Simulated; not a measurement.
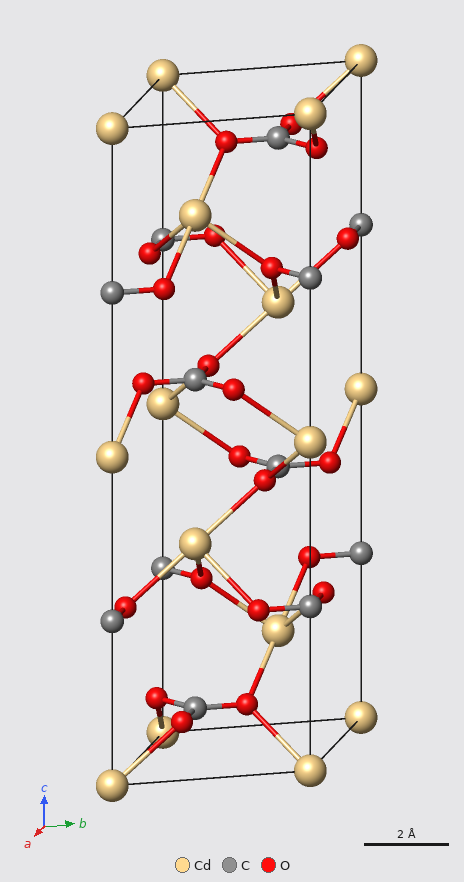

The crystal in a ball-and-stick representation, seen slightly off an axis. The edges of the conventional unit cell are marked. Cell: a = 4.90 Å, b = 4.90 Å, c = 16.25 Å, α = 90.00°, β = 90.00°, γ = 120.00°.

The picture shows a structure as deposited in the Crystallography Open Database, scaled to 99.0 % of the listed volume; the geometry isn't optimised. The program was used for an electronic-structure calculation on it.

Question: Describe the arrangement of the atoms.

Answer: Its composition is CdCO3. The lattice is rhombohedral (trigonal R) and the space group R-3c (No. 167). Cell content: 6 Cd, 6 C, 18 O, that is 6 formula units. Each Cd has six O in an octahedral arrangement at about 2.3 Å. The neighbours of C are three O in a trigonal planar arrangement at about 1.3 Å. The coordination shell of O holds two Cd and one C in a distorted trigonal planar arrangement (about 2.3 Å to Cd, 1.3 Å to C). The bonds build a three-dimensional framework.

Calculation details: unnamed code, DFT, PAW plane waves, r2SCAN; a 500 eV plane-wave basis, k-points about 0.25 Å⁻¹ apart, Methfessel-Paxton smearing of 0.011 eV, no spin polarisation.

Question: Metal or not?

Answer: An insulator at this level, with a gap of 3.59 eV on the k-mesh.

Question: Predict the Bader charges.

Answer: Cd +1.45 e; C +2.39 e; O -1.28 e.

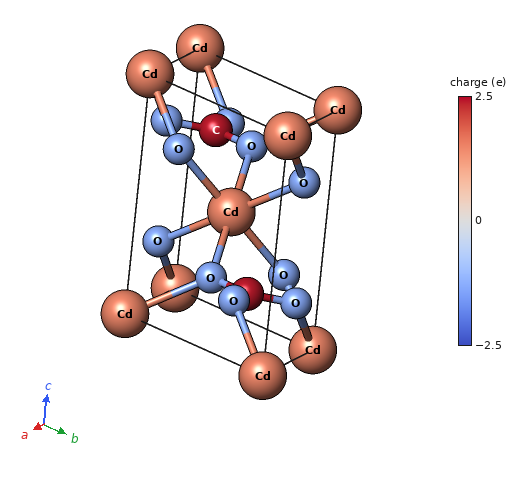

The atoms coloured by those charges. The run's cell of 10 atoms is drawn, so axes and origin can differ from the first picture.

Question: Is this the optimised geometry for these settings?

Answer: No. The largest force is 0.13 eV/Å, on O. The pressure is 2.7 GPa, so the cell would expand.

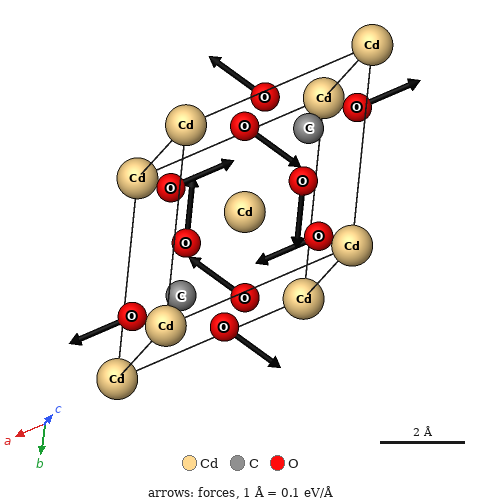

The forces as arrows. The run's cell of 10 atoms is drawn, so axes and origin can differ from the first picture.

Cost: the run behind this (10 atoms in its input) needed 1.7 min of wall time on one thread (processor not recorded). The program was a development build.
